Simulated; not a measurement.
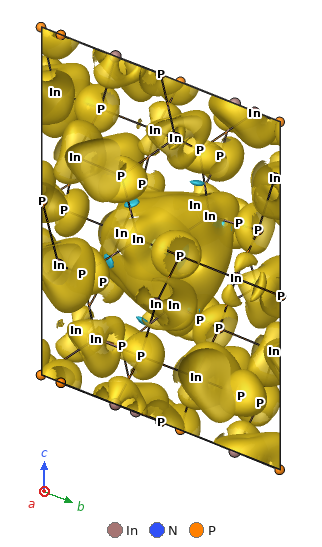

Figure 1: N on a phosphorus site in InP (48-site supercell, charge −1 at the neutral defect's positions). Change of density from the neutral defect, for each electron added, positive where density is gained: yellow surfaces at +0.0015 and cyan ones at −0.0015 1/Å³, in the supercell (defect at the centre) seen along the a axis (the regions close to the nuclei are left out). Cores are masked to 0.9 Å (In), 0.6 Å (N) and 0.8 Å (P).

Host space group P6_3mc; k mesh 1×1×1 (Γ alone, too coarse to place levels well against the band edges), Gaussian smearing of 0.05 eV; spin-polarised; the charge is compensated by a uniform background, with no correction for the cell's size. The host cell comes from a database of computed structures, not from a measurement. The defect started at one place with small seeded moments; other sites and spin states weren't tried.

Theory: DFT PBE, scalar-relativistic, plane waves, PAW.

In a PAW calculation such maps are meaningful between the atoms, not at the nuclei.

Question: Does the defect hold the charge?

Answer: The map is the change of the whole density, so it holds the host's screening as well as the carrier: under 10 % of it stands above the even share that like atoms far from the site hold, and about 15 % lies on the five atoms within 2.3 Å of the site, out of 48. Shares are sums over atomic cells sized by the Bader volumes. Neither charge state keeps a moment in this calculation; in the one with an odd electron count both spins share partly filled bands, which isn't shown to be the ground state. The charged cell has no gap at its Fermi level and the moment changes by less than the charge: the charge is exchanged largely with partly filled bands or levels, so in this small cell it isn't a clean charge state of the defect, whatever the isolated defect does.

Run times: 77 s (charged defect), 5.7 s (perfect supercell) and 74 s (neutral defect), on 8 threads of Arm Neoverse V2, on a shared host.
